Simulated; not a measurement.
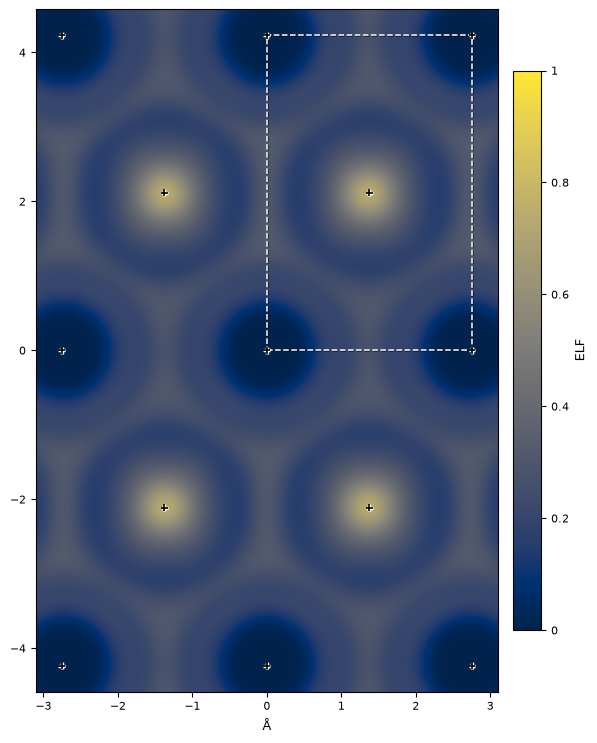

The electron localisation function on a plane through atoms (crosses mark nuclei in the plane).

Computed with an electronic-structure code, Kohn-Sham DFT of a periodic cell, PBE, built-in PAW.

Candidates:
A. ZnNi, a = 2.75 Å, b = 2.75 Å, c = 3.21 Å, α = 90.00°, β = 90.00°, γ = 90.00°. Space group P4/mmm; the program warned that a starting moment wasn't kept; spin-polarised, but the moments vanished.
B. Rb₂Pt₃S₄, a = 6.26 Å, b = 10.62 Å, c = 13.03 Å, α = 90.00°, β = 90.00°, γ = 90.00°. Space group Fmmm; not relaxed (largest force 0.6 eV/Å).

Which system is this?

Candidate A: ZnNi on the (101̄) plane of the conventional cell, which holds Zn and Ni. Zn–Ni (2.52 Å): the ELF is about 0.25 at the midpoint: no shared electron pair shows on this line. Zn–Zn (2.75 Å): the ELF is about 0.25 at the midpoint: no localised pair shows between them.

Timing: of two timed runs behind this (PBE single point; inputs of 2 to 9 atoms), the shorter took 4.5 s of wall time and the longer 6.6 s, on 2 to 4 threads of Arm Neoverse V1 or Intel Xeon 6975P-C (Granite Rapids). The hosts were shared with other jobs. The program was a development build.
